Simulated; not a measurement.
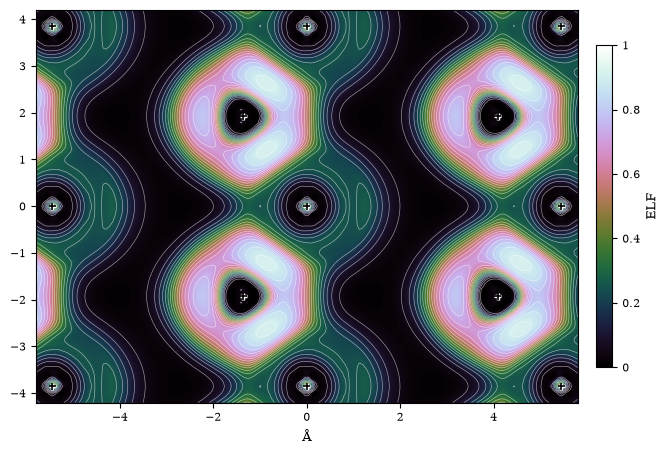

The ELF on a plane through atoms (crosses mark nuclei in the plane).

All numbers below come from DFT, PBEsol, PAW with the program's default frozen-core files, scalar-relativistic.

Candidates:
A. Ba₂HN, a = 4.03 Å, b = 4.03 Å, c = 20.90 Å, α = 90.00°, β = 90.00°, γ = 120.00°. Space group R-3m; changed on purpose from its base cell (zz strain of +2 %, PAW files); not relaxed (largest force 0.4 eV/Å); computed pressure about −3 GPa in this cell.
B. YB₂, a = 3.26 Å, b = 3.26 Å, c = 3.79 Å, α = 90.00°, β = 90.00°, γ = 120.00°. Space group P6/mmm; computed pressure about 3 GPa in this cell; computed without spin polarisation.
C. GaP, a = 5.45 Å, b = 5.45 Å, c = 5.45 Å, α = 90.00°, β = 90.00°, γ = 90.00°. Space group F-43m.

Which candidate gave the map?

Candidate C: GaP on the (101) plane of the conventional cell, which holds Ga and P. Ga–P (2.36 Å): the ELF peaks at about 0.90 in the valence shell of P, 0.9 Å from its nucleus, and is about 0.75 at the midpoint.

Time and hardware: 3 timed runs behind this (inputs of 2 to 4 atoms) took 3.4 to 15 s of wall time each, on one thread of Arm Neoverse V1 or Arm Neoverse V2. The hosts were shared with other jobs. The program was a development build.
